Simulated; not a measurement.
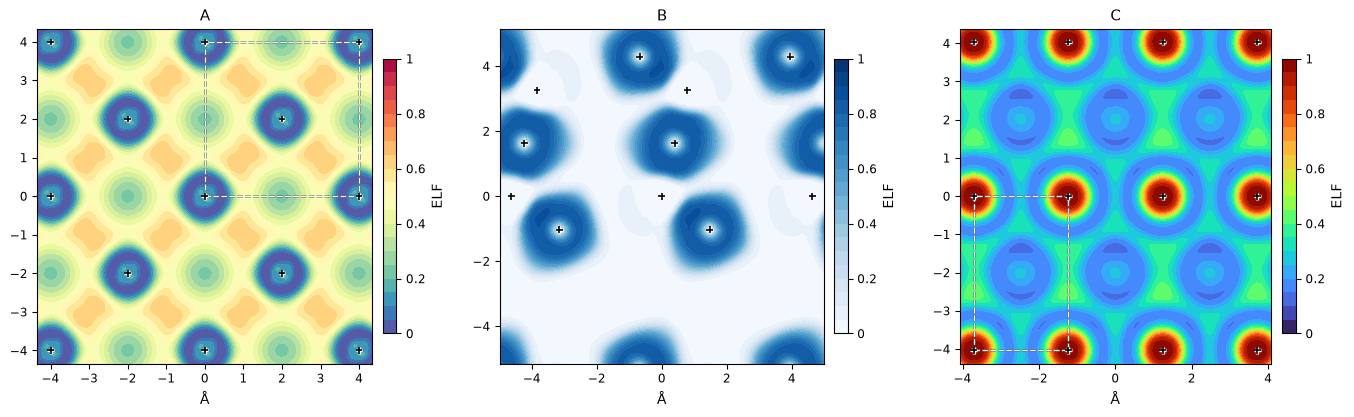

The electron localisation function of 3 systems, each on a plane through atoms (crosses mark nuclei in the plane).

All numbers below come from DFT r2SCAN, scalar-relativistic, plane waves, PAW.

System 1: Co, the (100) plane of the conventional cell. Space group P-3m1; a cell that goes back to a database of computed crystals (as listed there, or changed since), not necessarily the ambient phase; spin-polarised.

System 2: Al2O3, the (001) plane of the conventional cell. Space group Pnnm; a cell that goes back to a database of computed crystals (as listed there, or changed since), not necessarily the ambient phase.

```xyz
10
Lattice="4.6290 0.0000 0.0000 0.0000 9.6088 0.0000 0.0000 0.0000 2.9954" Properties=species:S:1:pos:R:3 pbc="T T T"
Al    1.9208    3.1786    1.4977
Al    2.7081    6.4302    1.4977
Al    4.2353    1.6258    0.0000
Al    0.3936    7.9830    0.0000
O     3.3914    2.1389    1.4977
O     0.0000    0.0000    0.0000
O     3.5520    6.9433    0.0000
O     1.0769    2.6655    0.0000
O     1.2376    7.4699    1.4977
O     2.3145    4.8044    1.4977
```

System 3: Al, the (001) plane of the conventional cell. Space group Fm-3m; computed without spin polarisation.

```
CELL_PARAMETERS angstrom
3.99201 0.00000 0.00000
0.00000 3.99201 0.00000
0.00000 0.00000 3.99201
ATOMIC_POSITIONS crystal
Al 0.00000 0.00000 0.00000
Al 0.50000 0.50000 0.00000
Al 0.50000 0.00000 0.50000
Al 0.00000 0.50000 0.50000
```

**Which map belongs to which system?**

Panel A is system 3, Al: the plane holds Al. Al–Al (2.82 Å): the ELF peaks at about 0.65 between the atoms. Panel B is system 2, Al2O3: the plane holds Al and O. Al–O (1.67 Å): the ELF peaks at about 0.85 in the valence shell of O, 0.6 Å from its nucleus, and is about 0.80 at the midpoint. Panel C is system 1, Co: the plane holds Co. Co–Co (2.47 Å): the ELF is about 0.25 at the midpoint; no shared electron pair shows on this line.

Wall time of the runs: r2SCAN single point (10 atoms), 27 s on 2 threads of Arm Neoverse V1; r2SCAN cell relaxation (2 runs), 14 s to 3.9 min each on one thread of Arm Neoverse V2. Launch command of the longest: `dft run input.yaml --threads 1 --pin off --max-ram 2560MiB --backend cpu --events-out ev --progress --plain --runs-dir out`. This isn't a like-for-like benchmark. The hosts were shared with other jobs. The program was a development build.
